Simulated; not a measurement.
System Mg3As2 (space group P-3m1, No. 164); source of the atomic positions: the end point of a relaxation at fixed volume with DFT r2SCAN, scalar-relativistic, plane waves, PAW.

```
Mg As
1.0
     4.18263    0.00000    0.00000
    -2.09131    3.62226    0.00000
     0.00000    0.00000    6.57022
Mg As
3 2
Direct
  0.00000 0.00000 0.00000
  0.33333 0.66667 0.64207
  0.66667 0.33333 0.35793
  0.33333 0.66667 0.22992
  0.66667 0.33333 0.77008
```

Describe how the polyhedra about Mg are linked (bonds: As–Mg below 3.2 Å).

Mg(1a): MgAs6 octahedron, sharing edges with twelve neighbours and corners with twelve neighbours; Mg(2d): MgAs4 tetrahedron, sharing corners with twelve neighbours and edges with six neighbours.

They form a three-dimensional framework of corner- and edge-sharing octahedra and tetrahedra.

Centre to centre across a shared edge: 3.05 to 4.18 Å; across a shared corner: 4.18 to 5.37 Å.

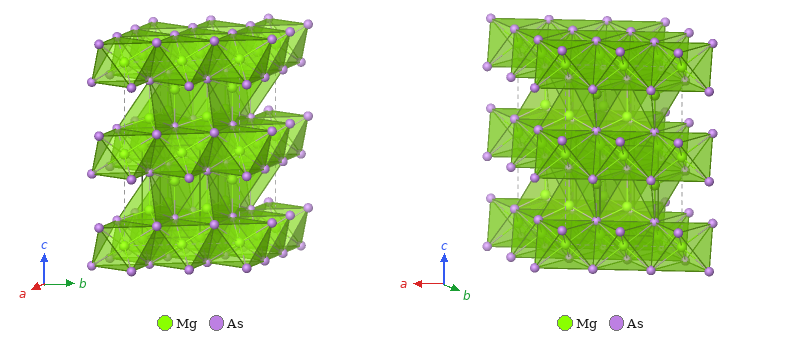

Polyhedra are drawn about Mg (bonds: As–Mg below 3.2 Å); other atoms are plain spheres. Two views of the same piece.

Run time: the r2SCAN fixed-volume relaxation behind this (5 atoms in its input) took 45 s of wall time on one thread of Intel Xeon Platinum 8488C (Sapphire Rapids). The command was `dft run input.yaml --threads 1 --pin off --max-ram 2560MiB --backend cpu --events-out ev --progress --plain --runs-dir out`. The host was shared, and the program was a development build.
